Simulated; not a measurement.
## GeSi7: 7 runs along one coordinate

System: GeSi7 (Cmm2, 8 atoms in the cell).
Method: DFT r2SCAN, scalar-relativistic, plane waves, PAW, no spin polarisation.

The 7 runs differ only in the geometry, by a shift of atoms along one path in a fixed cell. The shift s is measured from run 4: Si1 moves along the Cartesian direction (0.00, 0.00, 1.00), and Si2, Si3, Si4, Si5, Si6 and Si7 with it in fixed proportion. The structure derives from a Materials Project entry.

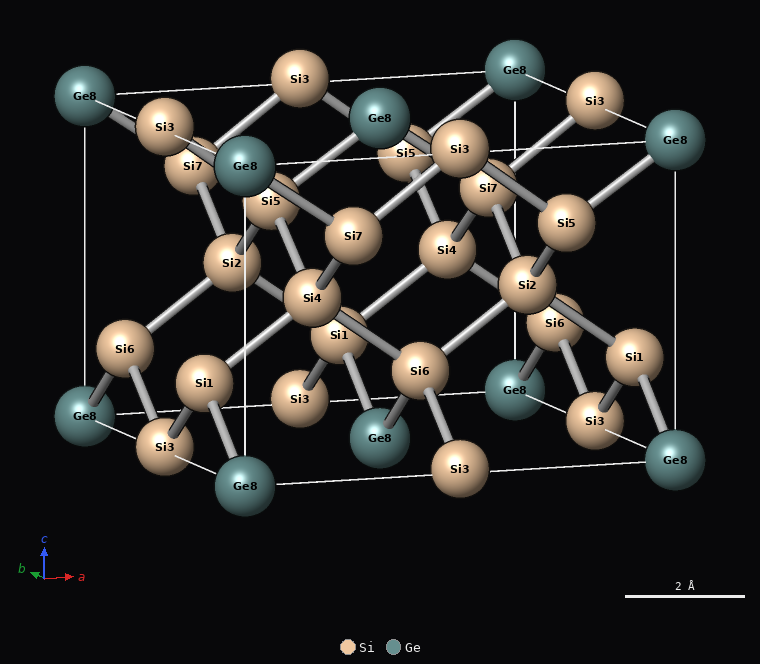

Figure 1. The structure of run 4 (ball-and-stick view of the cell 2 times as large as that of the calculation, set on its symmetry axes, seen slightly off an axis; atoms are numbered from 1 in the order of the input).

### Input of run 4
```yaml
crystal:
  lattice:
    - [5.4679684317, 0.0, 0.0]
    - [0.0, 5.4679684317, 0.0]
    - [0.0, 0.0, 5.4679684317]
  atoms:
    - { symbol: Si, position: [0.2524307582, 0.2524307582, 0.2661470042] }
    - { symbol: Si, position: [0.0, 0.5, 0.513716246] }
    - { symbol: Si, position: [0.5, 0.5, 0.013716246] }
    - { symbol: Si, position: [0.5, 0.0, 0.513716246] }
    - { symbol: Si, position: [0.7475692418, 0.2524307582, 0.7612854878] }
    - { symbol: Si, position: [0.7475692418, 0.7475692418, 0.2661470042] }
    - { symbol: Si, position: [0.2524307582, 0.7475692418, 0.7612854878] }
    - { symbol: Ge, position: [0.0, 0.0, 0.0] }
basis:
  ecutwfc: 500
kpoints:
  mp_grid: { grid: [6, 6, 6] }
hamiltonian:
  xc: r2scan
scf:
  occupations: { method: gaussian, width: 0.05 }
output:
  forces: true
  stress: true
  eigenvalues: true
```

Command:
```bash
dft run input.yaml --threads 2 --pin off --max-ram 5120MiB --backend cpu --events-out ev --progress --plain --runs-dir out
```

Lattice vectors (Å) and fractional positions of run 4:
```
   5.467968    0.000000    0.000000
   0.000000    5.467968    0.000000
   0.000000    0.000000    5.467968
Si  0.252431  0.252431  0.266147
Si  0.000000  0.500000  0.513716
Si  0.500000  0.500000  0.013716
Si  0.500000  0.000000  0.513716
Si  0.747569  0.252431  0.761285
Si  0.747569  0.747569  0.266147
Si  0.252431  0.747569  0.761285
Ge  0.000000  0.000000  0.000000
```

Run 5 differs from it as follows:
```diff
-    - { symbol: Si, position: [0.2524307582, 0.2524307582, 0.2661470042] }
-    - { symbol: Si, position: [0.0, 0.5, 0.513716246] }
-    - { symbol: Si, position: [0.5, 0.5, 0.013716246] }
-    - { symbol: Si, position: [0.5, 0.0, 0.513716246] }
-    - { symbol: Si, position: [0.7475692418, 0.2524307582, 0.7612854878] }
-    - { symbol: Si, position: [0.7475692418, 0.7475692418, 0.2661470042] }
-    - { symbol: Si, position: [0.2524307582, 0.7475692418, 0.7612854878] }
+    - { symbol: Si, position: [0.2524307582, 0.2524307582, 0.2730051272] }
+    - { symbol: Si, position: [0.0, 0.5, 0.520574369] }
+    - { symbol: Si, position: [0.5, 0.5, 0.020574369] }
+    - { symbol: Si, position: [0.5, 0.0, 0.520574369] }
+    - { symbol: Si, position: [0.7475692418, 0.2524307582, 0.7681436108] }
+    - { symbol: Si, position: [0.7475692418, 0.7475692418, 0.2730051272] }
+    - { symbol: Si, position: [0.2524307582, 0.7475692418, 0.7681436108] }
```

### Results, with one run withheld

| run | shift s of Si1 (Å) | free energy per atom, from the lowest run given (meV) | pressure (GPa) | gap on the mesh (eV) | force along the path (eV/Å) |
| --- | --- | --- | --- | --- | --- |
| 1 | −0.3750 | 71.00 | 0.85 | 0.33 | 3.735 |
| 2 | −0.2250 | 17.28 | 0.24 | 0.42 | 1.953 |
| 3 | −0.0375 | 0.00 | 0.04 | 0.54 | −0.495 |
| 4 | 0.0000 | 3.48 | 0.08 | 0.50 | −0.987 |
| 5 | 0.0375 | ? | ? | ? | ? |
| 6 | 0.1500 | 39.96 | 0.50 | 0.35 | −2.876 |
| 7 | 0.1875 | 54.47 | 0.66 | 0.33 | −3.314 |

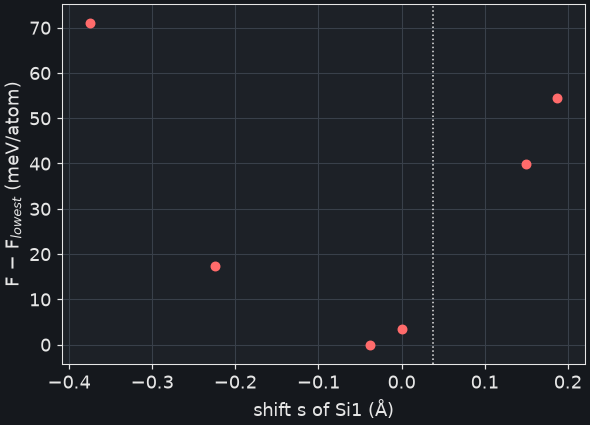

Figure 2. Free energy per atom of the runs given; the dotted line marks run 5.

What should run 5 give?

A cubic polynomial in the coordinate, fitted to the 6 runs given, misses them by at most 0.19 meV per atom. With x = s + 0.0500, it reads F = −0.50016 + 38.985 x + 806.16 x² + 28.032 x³ (meV per atom). At run 5 it gives 9.10 meV per atom, and the run itself gives 9.25. The slope of the fit gives a force −dF/ds of −1.446 eV/Å along the path (summed over the atoms that move), and the printed forces give −1.474 eV/Å. The fit has its minimum at s = −0.0742 Å. The gap on the mesh lies between 0.33 eV (run 1) and 0.54 eV (run 3); run 5 has 0.46 eV. These are gaps of this functional on this mesh, which can miss the band edges; they aren't the measured gap.

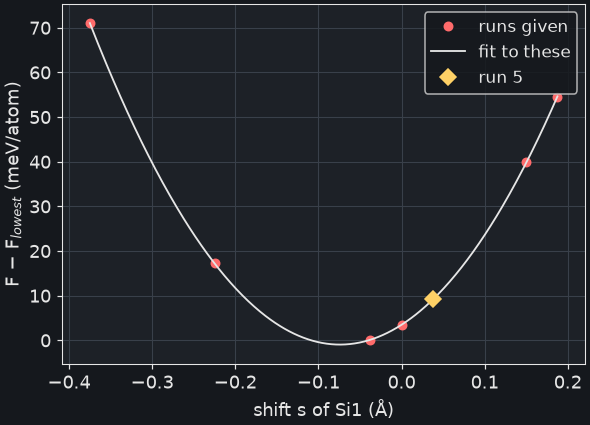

Figure 3. The fit and the withheld run.

### Output, shortened to warnings, some set-up lines, iterations and results (run 5)
```
Basis set: ecut = 500 eV, 4139 PW (Γ), exchange–correlation on 160×160×160 points (64 copies of the dense FFT grid, shifted against one another)
Symmetry: 4 space group operations
k-points: 52 of 216 (time reversal used)
Initial density: superposition of atomic densities (neutral atoms: chi_scale 0, normalization atom), corrected by the library's trained network
[...]
SCF iter   1: F=—  HF=-8776.205317 eV  |F-HF|=—  |Δ(HF+E_count)|=         —  Δρ=3.97e-3  dr2=2.84e-2  dr2_τ=4.44e-2  ethr=1.77e-3  ⟨swp⟩=7.9  Hψ=8059  notcnv=0  defer=2
SCF iter   2: F=—  HF=-8776.258371 eV  |F-HF|=—  |Δ(HF+E_count)|=   5.31e-2  Δρ=2.12e-3  dr2=6.34e-3  dr2_τ=4.11e-5  ethr=6.75e-5  ⟨swp⟩=2.1  Hψ=3283  notcnv=0  defer=155
SCF iter   3: F=—  HF=-8776.257341 eV  |F-HF|=—  |Δ(HF+E_count)|=   1.03e-3  Δρ=1.12e-3  dr2=1.58e-3  dr2_τ=1.40e-5  ethr=1.51e-5  ⟨swp⟩=2.0  Hψ=1613  notcnv=0  defer=103
SCF iter   4: F=—  HF=-8776.257013 eV  |F-HF|=—  |Δ(HF+E_count)|=   3.28e-4  Δρ=1.14e-4  dr2=1.76e-5  dr2_τ=3.00e-7  ethr=3.77e-6  ⟨swp⟩=2.4  Hψ=1932  notcnv=0  defer=103
SCF iter   5: F=—  HF=-8776.257019 eV  |F-HF|=—  |Δ(HF+E_count)|=   5.94e-6  Δρ=2.79e-5  dr2=1.36e-6  dr2_τ=1.20e-8  ethr=4.20e-8  ⟨swp⟩=2.0  Hψ=2416  notcnv=0  defer=103
SCF iter   6: F=-8776.257019 eV  HF=-8776.257019 eV  |F-HF|=9.23e-9  |Δ(HF+E_count)|=   4.11e-7  Δρ=4.79e-6  dr2=5.08e-8  dr2_τ=5.22e-10  ethr=2.38e-10  ⟨swp⟩=8.0  Hψ=7626  …
SCF 1 converged in 6 iterations: F = -8776.257019 eV  dr2 = 5.08e-8
SCF converged after 6 iterations
Free energy (F): -8776.257019 eV
Harris-Foulkes:  -8776.257019 eV  (|F-HF|=9.23e-9)
Internal energy: -8776.257019 eV  (E = F + TS)
E sigma→0 (E₀):  -8776.257019 eV
Fermi energy:    6.770465 eV
--- Per-component energies (eV) ---
  E_band       = -149.220081
  E_kinetic    = 394.063538
  E_local      = -3220.414672  (includes V_loc(G=0)·N_el)
  E_nonlocal   = 595.285917
  E_hartree    = 1412.284825
  E_xc         = -429.796697
  E_vxc        = -416.333035  (∫ρ·V_xc dr)
  E_paw        = -5670.966714  (= ΣΔE_a)
  E_vpaw       = -343.831907  (= ΣTr[D̂ρ^β])
  E_aug_tail   = 0.000043  (compensation charges beyond the density's cutoff)
  E_vtau       = 17.441286  (kinetic-family band-sum trace: ∫τ·v_τ [+ j·A + Jᵃ·Aᵃ] dr)
  E_ewald      = -1855.092462
  E_core_change = -1.620797  (= ΣΔE_core)
  E_smearing   = -0.000000  (= −TS)
  E_closure    = 0.000000  (closes the sum)
  Σ components = -8776.257019   (vs F -8776.257019, Δ=0.00e0)
--- Forces (eV/Å), atoms counted from 1 ---
  atom   1  Si    -0.23049932    -0.23049932    -0.34393793
  atom   2  Si    -0.00000000    -0.00000000    -0.10759000
  atom   3  Si     0.00000000    -0.00000000     0.19237953
  atom   4  Si     0.00000000    -0.00000000    -0.10759000
  atom   5  Si    -0.30408541     0.30408541    -0.38170983
  atom   6  Si     0.23049932     0.23049932    -0.34393793
  atom   7  Si     0.30408541    -0.30408541    -0.38170983
  atom   8  Ge    -0.00000000    -0.00000000     1.47409496
  max |Σ_I F_I| component: 1.02e-6 eV/Å
--- Stress (GPa, compression-positive) ---
        0.223670      -1.080306      -0.000000
       -1.080306       0.223670      -0.000000
       -0.000000       0.000000      -0.007249
  P = ⅓ Tr σ = 0.1467 GPa (1.467 kbar)
```

Timing: 7 timed runs behind this (r2SCAN single point; inputs of 8 atoms) took 15 to 20 s of wall time each (median 16 s), on 2 threads of virtual AMD Turin (Zen 5). The hosts were shared, and the program was a development build.
